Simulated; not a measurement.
Single-point calculation, with input and output: In24As24N (part 2 of 2)

The same run, continued: In24As24N (defect cell, 49 atoms in the cell); DFT PBE, scalar-relativistic, plane waves, PAW, spin-polarised; cutoff 420 eV, 1×1×1 k-mesh, Gaussian smearing of 0.05 eV, collinear spins. The structure derives from a Materials Project entry.

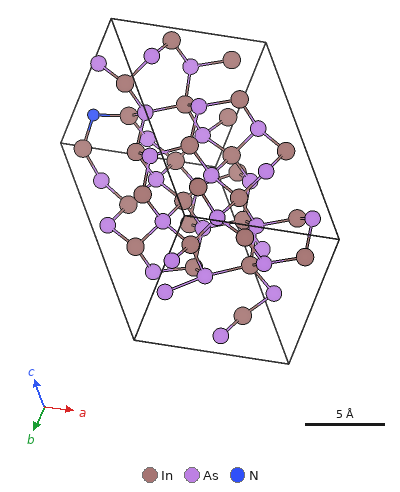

Fig. 1: The input geometry (ball-and-stick view of the cell of the calculation, seen at an oblique angle). An atom can appear more than once, as a periodic image.

## Output, continued
```
Per-site moments (μB) at R_I (Å): [(1.5063948552062014e-6, 1.0855334783220105), (6.452610268612619e-7, 0.933669038025831), (2.259976088128752e-6, 1.086073534664207), (1.1929586069553831e-6, 1.0931977869884175), (1.5812155207498041e-6, 1.0839328964323285), (2.5742000907442976e-6, 1.085091363564493), (2.275370551166988e-6, 1.084258977847645), (1.7536854435358318e-6, 1.0816271682061442), (1.5219250067094907e-6, 1.0831318742039628), (1.5620023657593585e-6, 1.0816982288379278), (2.1731675654124273e-6, 1.0839994751062887), (1.0065345500786608e-6, 1.084649801446529), (1.2354322669502155e-6, 1.0891596839595898), (1.2719687603135742e-6, 0.9370661691961106), (-5.657035381185714e-7, 1.0784926064920135), (6.291909714028916e-7, 1.10261124273176), (6.950558884747187e-8, 1.0811687609310259), (4.825815218273741e-7, 1.0958754165970093), (1.9112645272362674e-7, 1.0820669046953704), (5.731885101484064e-7, 1.0811775759607578), (1.8485461383913708e-6, 1.078718292877531), (9.430224638271763e-7, 1.089501375367532), (1.7780407816009173e-6, 1.0815391564320995), (5.521292624066685e-7, 0.9293663481058694), (1.772064651464457e-5, 1.0884746362865454), (7.94477365765155e-6, 0.7978035550509042), (2.4087358928738038e-5, 1.0891596839595898), (1.9438862771486076e-5, 1.1028567859968184), (2.6987541473689353e-5, 1.0811687609310259), (1.294061078910555e-5, 1.0914037338102702), (2.1325203130782733e-5, 1.0820669046953704), (2.4173579218630047e-5, 1.0813016038080578), (1.2649556624963343e-5, 1.078718292877531), (1.9877828528769253e-5, 1.089501375367532), (1.616017207213616e-5, 1.0709910588637255), (2.128439794587306e-5, 1.084649801446529), (3.0147040874062064e-5, 1.0695136906707083), (2.5656113895603198e-5, 1.085970594111768), (2.183977470511332e-5, 1.0784926064920135), (1.8170585460031194e-5, 1.086073534664207), (1.845397930285697e-5, 1.085091363564493), (2.100454676220612e-5, 1.0839328964323285), (2.2034786171939746e-5, 1.0816271682061442), (2.3816211737615028e-5, 1.084258977847645), (2.4027375629416493e-5, 1.0816982288379278), (2.490474156023277e-5, 1.0831318742039628), (1.907282719604431e-5, 1.0699178199317545), (2.82286181599076e-5, 1.0839994751062887), (5.352421869129604e-6, 0.7978035550509042)]
Free energy (F): -251287.496937 eV
Harris-Foulkes:  -251287.496937 eV  (|F-HF|=7.57e-10)
Internal energy: -251287.468722 eV  (E = F + TS)
E sigma→0 (E₀):  -251287.482830 eV
Entropy (-TS):   -0.028215 eV (-0.576 meV/atom)
Fermi energy:    7.536228 eV
--- Per-component energies (eV) ---
  E_band       = -7686.494503
  E_kinetic    = 8431.580716
  E_local      = -79802.725464  (includes V_loc(G=0)·N_el)
  E_nonlocal   = -7237.175010
  E_hartree    = 38505.945589
  E_xc         = -7124.391125
  E_vxc        = -4355.975457  (∫ρ·V_xc dr)
  E_paw        = -143891.927770  (= ΣΔE_a)
  E_vpaw       = -1734.088961  (= ΣTr[D̂ρ^β])
  E_aug_tail   = 0.000909  (compensation charges beyond the density's cutoff)
  E_ewald      = -60168.776567
  E_smearing   = -0.028215  (= −TS)
  E_closure    = -0.000000  (closes the sum)
  Σ components = -251287.496937   (vs F -251287.496937, Δ=0.00e0)
--- Forces (eV/Å), atoms counted from 1 ---
  atom   1  In    -0.00077985    -0.00425361     0.00275791
  atom   2  In    -0.00163159    -0.00719645    -0.00678446
  atom   3  In    -0.00277001     0.00246928    -0.00572004
  atom   4  In    -0.00127547    -0.00129279    -0.00322370
  atom   5  In     0.00005824    -0.00242515    -0.00478915
  atom   6  In    -0.00108263    -0.00100206    -0.00423006
  atom   7  In    -0.00127571     0.00312438     0.00123271
  atom   8  In    -0.00229527    -0.00095067     0.00154905
  atom   9  In    -0.00646597    -0.00097523     0.00630773
  atom  10  In     0.00136552    -0.00143809    -0.00048739
  atom  11  In     0.00033814    -0.00067828     0.00337853
  atom  12  In     0.00019737    -0.00210549     0.00341955
  atom  13  In    -0.00556396     0.00107810    -0.00193509
  atom  14  In     0.01636263     0.01290853    -0.00021443
  atom  15  In     0.00330951    -0.00175966    -0.00438307
  atom  16  In    -0.00089833     0.00719665     0.00338821
  atom  17  In    -0.00235430    -0.00479814    -0.00239564
  atom  18  In    -0.00045135     0.00230616     0.00094679
  atom  19  In     0.00377709    -0.00132389    -0.00100490
  atom  20  In     0.00261990     0.00485301     0.00543088
  atom  21  In     0.00233428    -0.00162590     0.00013844
  atom  22  In    -0.00207966     0.00277441    -0.00032668
  atom  23  In    -0.00131112     0.00075769    -0.00338979
  atom  24  In     0.00330525     0.01319116     0.00027521
  atom  25  As     0.00415213     0.00059490    -0.00207735
  atom  26  As    -0.01549260    -0.02599710    -0.02822974
  atom  27  As     0.00400069    -0.00344806     0.00609838
  atom  28  As     0.00194677    -0.00132003     0.01434782
  atom  29  As    -0.01039883    -0.00637643     0.00275538
  atom  30  As    -0.00203166    -0.00608761     0.00200403
  atom  31  As     0.00091485     0.00301222     0.00099948
  atom  32  As    -0.00029145    -0.00004938    -0.00217301
  atom  33  As    -0.00396181     0.00054940    -0.00379850
  atom  34  As     0.00450399    -0.00057497    -0.00266299
  atom  35  As     0.00286664    -0.00235437    -0.00068345
  atom  36  As     0.00451466    -0.00224524    -0.00178438
  atom  37  As     0.00803160    -0.00012573     0.00362091
  atom  38  As    -0.00252917     0.00476333    -0.00486496
  atom  39  As     0.00253329    -0.00084414     0.00076412
  atom  40  As    -0.00144675    -0.00140998     0.00264062
  atom  41  As    -0.00399483    -0.00304181     0.00255656
  atom  42  As     0.00057119    -0.00257894    -0.00103278
  atom  43  As    -0.00290644    -0.00005612    -0.00062556
  atom  44  As     0.00084338    -0.00610556    -0.00383596
  atom  45  As    -0.00037261     0.00176455     0.00014363
  atom  46  As     0.00236046     0.00123547     0.00367555
  atom  47  As    -0.00124645     0.01388635     0.00103170
  atom  48  As    -0.00168365     0.00204131     0.00225942
  atom  49  N      0.00567950     0.01593693     0.01894039
  max |Σ_I F_I| component: 9.93e-6 eV/Å
--- Band table (eV) ---
  k-point 0 ↑: bands = ["-28.5839", "-28.5694", "-28.4747", "-28.4233", "-28.4056", "-27.9460", "-27.9248", "-27.9183", "-27.8637", "-27.8596", ... 197 levels left out ..., "-6.6967", "-6.6944", "-6.6925", "-6.6880", "-6.6862", "-6.6847", "-6.6820", "-6.6799", "-6.6795", "-6.6772", "-6.6758", "-6.6717", "-6.6687", "-6.6668", "-6.6642", "-6.6623", "-6.6531", "-6.6520", "-6.6514", "-6.6478", "-6.6466", "-6.6426", "-6.6419", "-6.6375", "-6.6357", "-6.6326", "-6.6320", "-6.6304", "-6.6279",
      "-6.6241", "-6.6212", "-6.6189", "-6.6126", "-6.1793", "-4.0940", "-3.6846", "-3.4300", "-3.2571", "-3.0844", "-3.0570", "-3.0257", "-3.0066", "-2.9919", "-2.9843", "-2.9190", "-2.8147", "-2.7312", "-2.6132", "-2.5539", "-2.5482", "-2.5011", "-2.4573", "-2.4355", "-2.4177", "-2.3696", "-2.3608", "-2.2642", "-1.7623", "1.4780", "1.7015", "1.8042", "1.8764", "1.9195", "1.9410", "2.0176", "2.0325", "2.1169", "2.1970", "2.2828",
      "2.3966", "2.4353", "2.5251", "2.7515", "2.8115", "2.8790", "2.9299", "2.9473", "2.9517", "3.0586", "3.5974", "3.7926", "3.9362", "4.0182", "4.1313", "4.1858", "4.3059", "4.4335", "4.6359", "4.7535", "4.9749", "5.0736", "5.1513", "5.2035", "5.2075", "5.3029", "5.3604", "5.3908", "5.4108", "5.5317", "5.5593", "5.6178", "5.6283", "5.6641", "5.6827", "5.7113", "5.7264", "5.7329", "5.7496", "5.7881",
      "5.7914", "5.8129", "5.8308", "5.8377", "5.8795", "5.8944", "5.9289", "5.9556", "5.9951", "6.0073", "6.0680", "6.3156", "6.4228", "6.4632", "6.5324", "6.5904", "6.6046", "6.6484", "6.9177", "7.1425", "7.3397", "7.3904", "7.5362", "8.2465", "8.3245", "8.6803", "8.8927", "8.9620", "9.1646", "9.2990", "9.4245", "9.5582", "9.6144", "9.7335", "9.8574", "9.8905", "9.9426", "10.0523", "10.1175", "10.1540",
      "10.2024", "10.2634", "10.3124", "10.3846", "10.4750", "10.5143", "10.6022", "10.7300", "10.7885", "10.8320", "10.8705", "10.9137", "10.9570", "11.0969", "11.1907", "11.2305", "11.2491", "11.2878", "11.3134", "11.3370", "11.3745", "11.4487", "11.4994", "11.5705", "11.6198", "11.6390", "11.6985", "11.7520", "11.9019", "12.0835", "12.1353", "12.2605", "12.3209", "12.3643", "12.3892", "12.4396", "12.5108", "12.5551", "12.5667", "12.6256",
      "12.6744", "12.7325", "12.8068", "12.8856", "12.9556", "13.0736", "13.1476", "13.2592", "13.3056", "13.3143", "13.3693"]
  k-point 0 ↓: bands = ["-28.5839", "-28.5694", "-28.4747", "-28.4233", "-28.4056", "-27.9460", "-27.9247", "-27.9183", "-27.8637", "-27.8596", ... 197 levels left out ..., "-6.6967", "-6.6944", "-6.6925", "-6.6880", "-6.6862", "-6.6847", "-6.6820", "-6.6799", "-6.6795", "-6.6772", "-6.6758", "-6.6717", "-6.6687", "-6.6668", "-6.6642", "-6.6623", "-6.6531", "-6.6520", "-6.6514", "-6.6478", "-6.6466", "-6.6426", "-6.6419", "-6.6375", "-6.6357", "-6.6326", "-6.6320", "-6.6304", "-6.6279",
      "-6.6241", "-6.6212", "-6.6189", "-6.6126", "-6.1792", "-4.0940", "-3.6846", "-3.4300", "-3.2570", "-3.0843", "-3.0569", "-3.0256", "-3.0065", "-2.9919", "-2.9843", "-2.9190", "-2.8146", "-2.7312", "-2.6131", "-2.5538", "-2.5482", "-2.5010", "-2.4572", "-2.4355", "-2.4177", "-2.3696", "-2.3607", "-2.2642", "-1.7623", "1.4780", "1.7015", "1.8043", "1.8765", "1.9196", "1.9410", "2.0176", "2.0325", "2.1169", "2.1970", "2.2829",
      "2.3966", "2.4354", "2.5251", "2.7515", "2.8116", "2.8790", "2.9299", "2.9473", "2.9517", "3.0586", "3.5974", "3.7927", "3.9363", "4.0182", "4.1314", "4.1858", "4.3059", "4.4335", "4.6359", "4.7535", "4.9749", "5.0736", "5.1513", "5.2035", "5.2076", "5.3030", "5.3604", "5.3908", "5.4108", "5.5318", "5.5593", "5.6178", "5.6283", "5.6641", "5.6827", "5.7114", "5.7264", "5.7329", "5.7497", "5.7881",
      "5.7914", "5.8129", "5.8308", "5.8377", "5.8796", "5.8944", "5.9290", "5.9557", "5.9951", "6.0073", "6.0680", "6.3156", "6.4228", "6.4632", "6.5324", "6.5905", "6.6046", "6.6484", "6.9177", "7.1425", "7.3397", "7.3904", "7.5363", "8.2465", "8.3245", "8.6803", "8.8927", "8.9620", "9.1646", "9.2990", "9.4245", "9.5582", "9.6144", "9.7335", "9.8574", "9.8905", "9.9426", "10.0523", "10.1175", "10.1540",
      "10.2024", "10.2634", "10.3125", "10.3846", "10.4751", "10.5143", "10.6022", "10.7300", "10.7885", "10.8320", "10.8706", "10.9138", "10.9570", "11.0969", "11.1907", "11.2305", "11.2491", "11.2878", "11.3134", "11.3370", "11.3745", "11.4487", "11.4994", "11.5705", "11.6198", "11.6390", "11.6985", "11.7521", "11.9019", "12.0835", "12.1353", "12.2605", "12.3209", "12.3643", "12.3892", "12.4396", "12.5108", "12.5551", "12.5667", "12.6256",
      "12.6744", "12.7325", "12.8068", "12.8857", "12.9556", "13.0737", "13.1476", "13.2592", "13.3056", "13.3143", "13.3693"]
--- Löwdin populations: 49 sites ---
  site symbol       q [e]    m [muB]
     0     In     12.7208    -0.0000
     1     In     12.5872     0.0000
     2     In     12.7331     0.0000
     3     In     12.7471    -0.0000
     4     In     12.7400    -0.0000
     5     In     12.7258     0.0000
     6     In     12.7176    -0.0000
     7     In     12.7208    -0.0000
     8     In     12.7277    -0.0000
     9     In     12.7280    -0.0000
    10     In     12.7259    -0.0000
    11     In     12.7206    -0.0000
    12     In     12.7178    -0.0000
    13     In     12.5681     0.0000
    14     In     12.7746    -0.0000
    15     In     12.7205     0.0000
    16     In     12.7224    -0.0000
    17     In     12.7255    -0.0000
    18     In     12.7233    -0.0000
    19     In     12.7089    -0.0000
    20     In     12.7256    -0.0000
    21     In     12.7258    -0.0000
    22     In     12.7274    -0.0000
    23     In     12.5882     0.0000
    24     As     15.2488     0.0000
    25     As     14.6588     0.0000
    26     As     15.2357     0.0000
    27     As     15.1727     0.0000
    28     As     15.2547     0.0000
    29     As     15.2428     0.0000
    30     As     15.2497     0.0000
    31     As     15.2456     0.0000
    32     As     15.2554     0.0000
    33     As     15.2458     0.0000
    34     As     15.2485     0.0000
    35     As     15.2491     0.0000
    36     As     15.2453     0.0001
    37     As     15.2337     0.0000
    38     As     15.2304     0.0000
    39     As     15.2322     0.0000
    40     As     15.2450     0.0000
    41     As     15.2490     0.0000
    42     As     15.2507     0.0000
    43     As     15.2544     0.0000
    44     As     15.2534     0.0000
    45     As     15.2506     0.0000
    46     As     15.2554     0.0000
    47     As     15.2473     0.0001
    48      N      5.7612     0.0000
  spilling = 0.001419 (of n_electrons = 677.000000)
--- Bader charges: 49 sites ---
  site symbol  charge [e]  shift [e]    m [muB]
     0     In      0.7193     0.0020     0.0000
     1     In      0.8815     0.0015     0.0000
     2     In      0.7149     0.0017     0.0000
     3     In      0.7085     0.0017     0.0000
     4     In      0.7225     0.0017     0.0000
     5     In      0.7177     0.0019     0.0000
     6     In      0.7308     0.0020     0.0000
     7     In      0.7222     0.0020     0.0000
     8     In      0.7169     0.0020     0.0000
     9     In      0.7163     0.0018     0.0000
    10     In      0.7179     0.0019     0.0000
    11     In      0.7196     0.0020     0.0000
    12     In      0.7239     0.0019     0.0000
    13     In      0.8668     0.0013     0.0000
    14     In      0.6434     0.0017     0.0000
    15     In      0.6790     0.0010     0.0000
    16     In      0.7233     0.0018     0.0000
    17     In      0.7160     0.0017     0.0000
    18     In      0.7223     0.0019     0.0000
    19     In      0.7290     0.0020     0.0000
    20     In      0.7154     0.0020     0.0000
    21     In      0.7156     0.0017     0.0000
    22     In      0.7137     0.0020     0.0000
    23     In      0.8869     0.0012     0.0000
    24     As     -0.7337     0.0018     0.0000
    25     As      0.2347     0.0040     0.0000
    26     As     -0.7147     0.0018     0.0000
    27     As     -0.6219     0.0007     0.0000
    28     As     -0.7398     0.0019     0.0001
    29     As     -0.7237     0.0016     0.0000
    30     As     -0.7302     0.0020     0.0000
    31     As     -0.7251     0.0020     0.0000
    32     As     -0.7384     0.0018     0.0000
    33     As     -0.7215     0.0019     0.0000
    34     As     -0.7218     0.0019     0.0000
    35     As     -0.7189     0.0016     0.0000
    36     As     -0.7194     0.0020     0.0001
    37     As     -0.7019     0.0017     0.0001
    38     As     -0.7009     0.0019     0.0000
    39     As     -0.6767     0.0011     0.0000
    40     As     -0.7223     0.0019     0.0000
    41     As     -0.7270     0.0020     0.0000
    42     As     -0.7257     0.0019     0.0000
    43     As     -0.7349     0.0020     0.0000
    44     As     -0.7402     0.0020     0.0000
    45     As     -0.7324     0.0020     0.0000
    46     As     -0.7283     0.0020     0.0000
    47     As     -0.7115     0.0017     0.0001
    48      N     -1.3471     0.0028     0.0000
  estimated error of the sums over rays = 4.8e-4 e
```

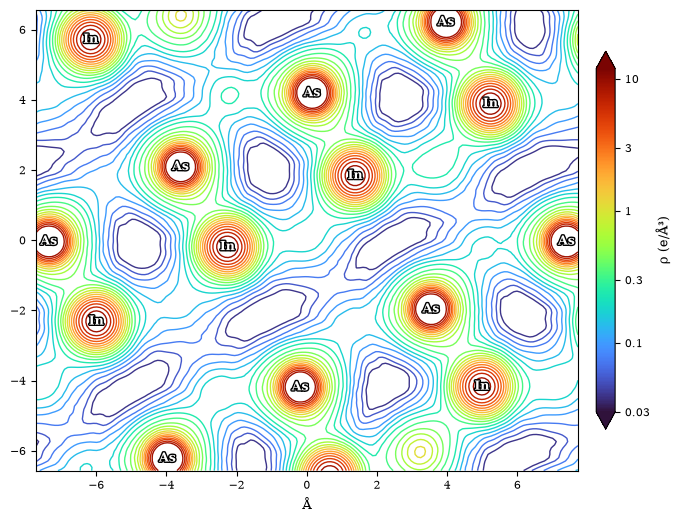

Fig. 2: Valence electron density on the (11̄0) plane of the calculation cell. Atoms in the plane: In and As. In–As (2.65 Å): the density is about 0.41 e/Å³ at the midpoint. In–As (2.65 Å): ρ at the midpoint is about 0.41 e/Å³. Away from the nuclei the density in this plane falls to 0.02 e/Å³ at its lowest. The plotted fields are those of the smooth pseudo-waves, so they aren't physical inside the PAW spheres.

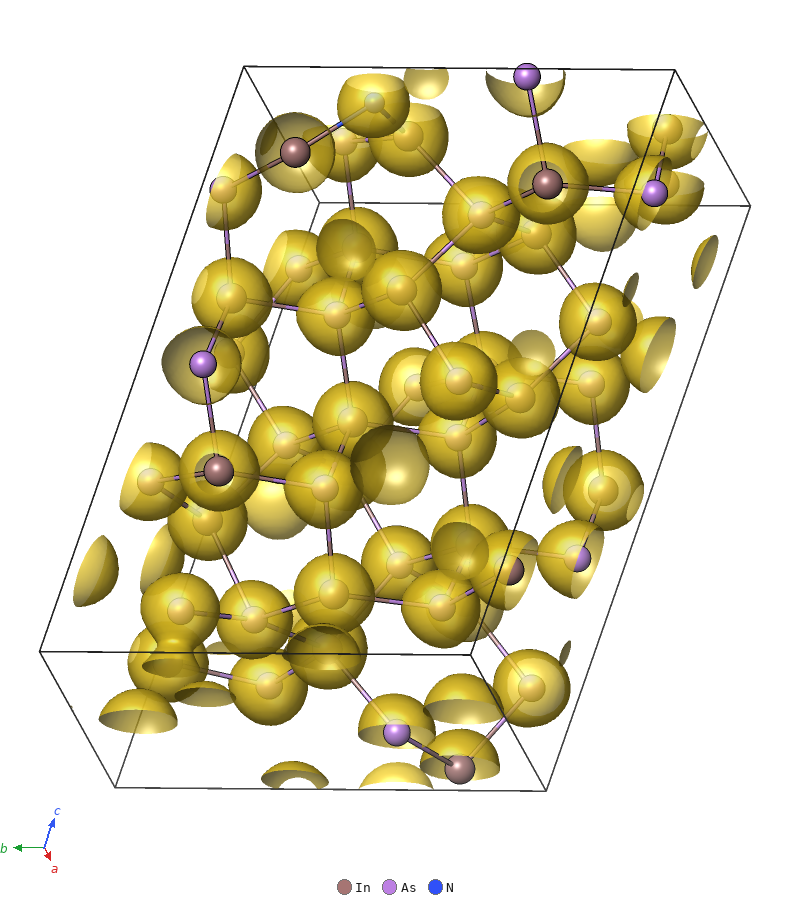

Fig. 3: Isosurface of the valence electron density at 0.6 e/Å³ (yellow), seen at an oblique angle. Sticks mark near contacts. The outline is the calculation cell. At this value the density breaks into separate islands; it holds about 75 % of the electrons treated as valence (semicore included). It is pinched off along the In–N (2.25 Å), In–As (2.59 Å) and As–As (2.76 Å) contacts. On the grid the lowest density along these lines, outside the cores, is 0.88 e/Å³ (As–N, 1.93 Å), 0.48 e/Å³ (In–N, 2.25 Å), 0.44 e/Å³ (In–As, 2.59 Å) and 0.32 e/Å³ (As–As, 2.76 Å).

The run behind this (49 atoms in its input) took 2.8 min (wall time) on 8 threads of Arm Neoverse N1, with a peak memory of 3.2 GiB. The command was `dft run input.yaml --threads 8 --pin off --max-ram 16384MiB --backend cpu --events-out ev --progress --plain --runs-dir out`. The host was shared with other jobs. The program was a development build.
